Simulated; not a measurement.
# Calculations on SiNi2

## 1. Relaxation

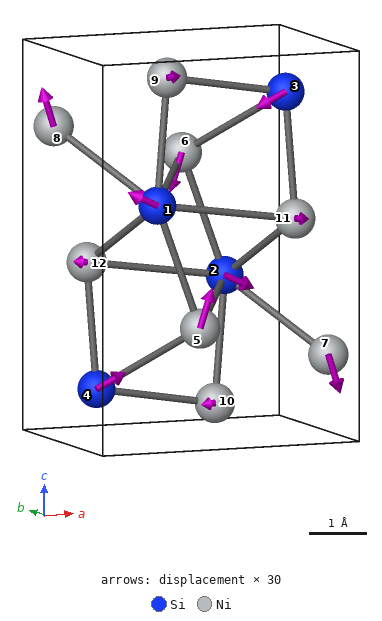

This is a relaxation of a crystal of SiNi₂ (set up in Pnma). The starting structure is drawn; purple arrows show the displacements (the part carried along by the change of the cell is left out), magnified 30 times.

The picture is a ball-and-stick view of the cell of the calculation, seen slightly off an axis.

These are results of DFT PBE, scalar-relativistic, plane waves, PAW, not measurements. Set-up: plane-wave cutoff 420 eV; k-point mesh 8 × 10 × 6; occupations gaussian; smearing width 0.1 eV; no spin polarisation; cell and atoms relaxed; force threshold 0.005 eV/Å; at most 80 steps.

Q: Describe the change and its energy.

A: After 4 accepted moves (5 points after the start) the energy has fallen by 9.8 meV per atom. The largest force component goes from 0.029 to 0.0035 eV/Å. The pressure goes from 7.93 to 0.01 GPa. At 1 point the geometry stayed and the basis and grid were re-selected for the new cell (energy shift of 0.1 meV per atom at most each time). The largest moves relative to the cell, 0.025 Å, are those of Ni5, Ni6, Ni7 and Ni8. Ni7 goes along [1 0 −2]. Largest moves by element: Ni 0.025 Å, Si 0.021 Å. The drawn cell changes as follows: a 4.929 → 5.021 Å (+1.9 %), b 3.697 → 3.731 Å (+0.9 %), c 7.002 → 7.076 Å (+1.1 %); the volume changes by +3.9 %. Some distances before and after: Si1–Ni11 2.678 → 2.757 Å, Si1–Ni8 2.549 → 2.581 Å, Si1–Ni12 2.290 → 2.315 Å, Si1–Ni6 2.320 → 2.345 Å. The space group stays Pnma (No. 62). The run took 3.3 min on 4 threads of Arm Neoverse V2, with other jobs on the host, peak memory 1.3 GiB.

## 2. Relaxation

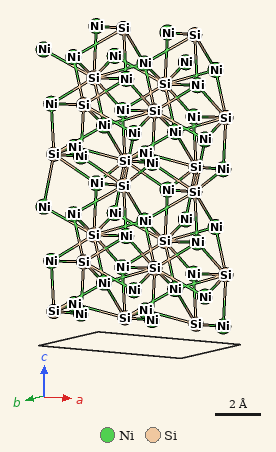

This is the input geometry for a relaxation of a slab of composition SiNi2 (cut from the Pnma phase). A ball-and-stick model of the 2 × 1 repeat of the cell, outlined in the plane, without the vacuum (origin shifted), seen from a free direction.

Case: (0 0 1) slab, atoms relaxed. The slab is the (0 0 1) face of SiNi2.

All numbers below come from DFT PBE, scalar-relativistic, plane waves, PAW.

The input:
```yaml
crystal:
  lattice:
    - [3.7306708084, 0.0, 0.0]
    - [0.0, 5.0212855182, 0.0]
    - [0.0, 0.0, 28.2977365339]
  atoms:
    - { symbol: Ni, position: [0.75, 0.8306369562, 0.265038866] }
    - { symbol: Si, position: [0.75, 0.2869929313, 0.2786124084] }
    - { symbol: Ni, position: [0.25, 0.5405812162, 0.3009283527] }
    - { symbol: Ni, position: [0.25, 0.0405812162, 0.3239944299] }
    - { symbol: Si, position: [0.75, 0.7869929313, 0.3463103742] }
    - { symbol: Ni, position: [0.75, 0.3306369562, 0.3598839166] }
    - { symbol: Ni, position: [0.25, 0.6693630438, 0.3900646051] }
    - { symbol: Si, position: [0.25, 0.2130070687, 0.4036381475] }
    - { symbol: Ni, position: [0.75, 0.9594187838, 0.4259540918] }
    - { symbol: Ni, position: [0.75, 0.4594187838, 0.449020169] }
    - { symbol: Si, position: [0.25, 0.7130070687, 0.4713361133] }
    - { symbol: Ni, position: [0.25, 0.1693630438, 0.4849096557] }
    - { symbol: Ni, position: [0.75, 0.8306369562, 0.5150903443] }
    - { symbol: Si, position: [0.75, 0.2869929313, 0.5286638867] }
    - { symbol: Ni, position: [0.25, 0.5405812162, 0.550979831] }
    - { symbol: Ni, position: [0.25, 0.0405812162, 0.5740459082] }
    - { symbol: Si, position: [0.75, 0.7869929313, 0.5963618525] }
    - { symbol: Ni, position: [0.75, 0.3306369562, 0.6099353949] }
    - { symbol: Ni, position: [0.25, 0.6693630438, 0.6401160834] }
    - { symbol: Si, position: [0.25, 0.2130070687, 0.6536896258] }
    - { symbol: Ni, position: [0.75, 0.9594187838, 0.6760055701] }
    - { symbol: Ni, position: [0.75, 0.4594187838, 0.6990716473] }
    - { symbol: Si, position: [0.25, 0.7130070687, 0.7213875916] }
    - { symbol: Ni, position: [0.25, 0.1693630438, 0.734961134] }
basis:
  ecutwfc: 420
kpoints:
  mp_grid: { grid: [9, 7, 1] }
hamiltonian:
  xc: pbe
scf:
  occupations: { method: gaussian, width: 0.1 }
output:
  forces: true
  eigenvalues: true
relax:
  adjacent_minimum: "off"
  f_tol: 0.02
  max_steps: 60
efield:
  axis: 3
  dipole_correction: true
  ramp_width: 0.04
```

Run as
```bash
dft run input.yaml --threads 4 --pin off --max-ram 8192MiB --backend cpu --events-out ev --progress --plain --runs-dir out
```

Q: Predict the outcome.

A: After 5 geometry steps the energy has fallen by 0.312 eV per cell of the calculation. Largest force component: 1 eV/Å at the start, 0.0054 eV/Å at the end. The largest moves relative to the layer's centre, 0.24 Å, are those of Ni4 and Ni21. Ni4 goes at 38° to the normal (−c side). Largest moves by element: Ni 0.24 Å, Si 0.14 Å. The cell doesn't change. Some distances before and after: Ni1–Si5 2.310 → 2.194 Å, Ni4–Si8 2.414 → 2.518 Å, Ni4–Si5 2.345 → 2.440 Å, Ni21–Si23 2.581 → 2.491 Å. Bond angles that change, for instance: Si2–Ni4–Si5 165.8° → 173.8°, Si5–Ni4–Si8 86.8° → 79.5°, Si2–Ni1–Si2 162.5° → 169.6°.

After the run, drawn alike:

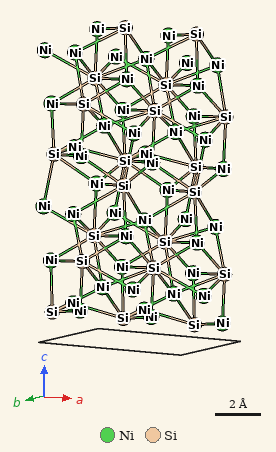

## 3. A change

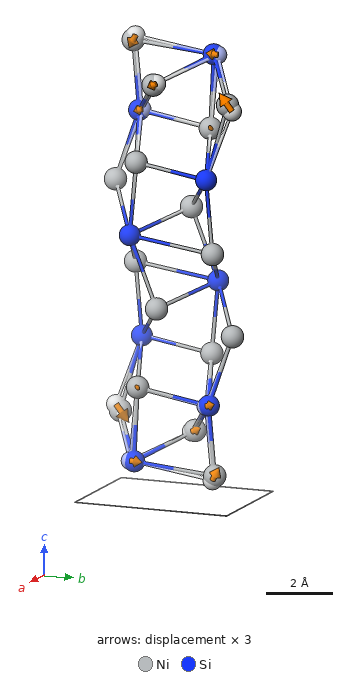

A (0 0 1) slab of SiNi2 as cut from the relaxed bulk, drawn pale, and a changed version of it, drawn solid. The orange arrows show how the atoms are displaced, magnified 3 times. A ball-and-stick model of the cell of the calculation, outlined in the plane, without the vacuum, seen slightly off an axis.

These are results of DFT PBE, scalar-relativistic, plane waves, PAW, not measurements. Settings: plane-wave cutoff 420 eV; occupations gaussian; smearing width 0.1 eV; no spin polarisation. The k-mesh is chosen for each cell (9×7×5, 9×7×1).

Question: Describe the change and its computed effect.

Answer: The atoms of the slab are relaxed at the bulk's in-plane cell. The surface energy (mean of the two faces) falls from 2.15 to 2.01 J/m². The top spacing, between the Ni and Si planes, goes from 0.38 to 0.23 Å (−40.5 %), the bottom one (Ni to Si) from 0.38 to 0.23 Å (−40.5 %). The work function of the top face goes from 4.47 to 4.48 eV. The lattice vectors keep their values. The largest moves relative to the layer's centre, 0.24 Å, are those of Ni atoms. By element the largest moves are Ni 0.24 Å, Si 0.14 Å. Near-neighbour distances before and after: Ni–Si 2.310 → 2.194 to 2.336 Å, Ni–Si 2.414 → 2.363 to 2.518 Å, Ni–Si 2.345 → 2.341 to 2.440 Å, Ni–Si 2.581 → 2.491 to 2.608 Å.
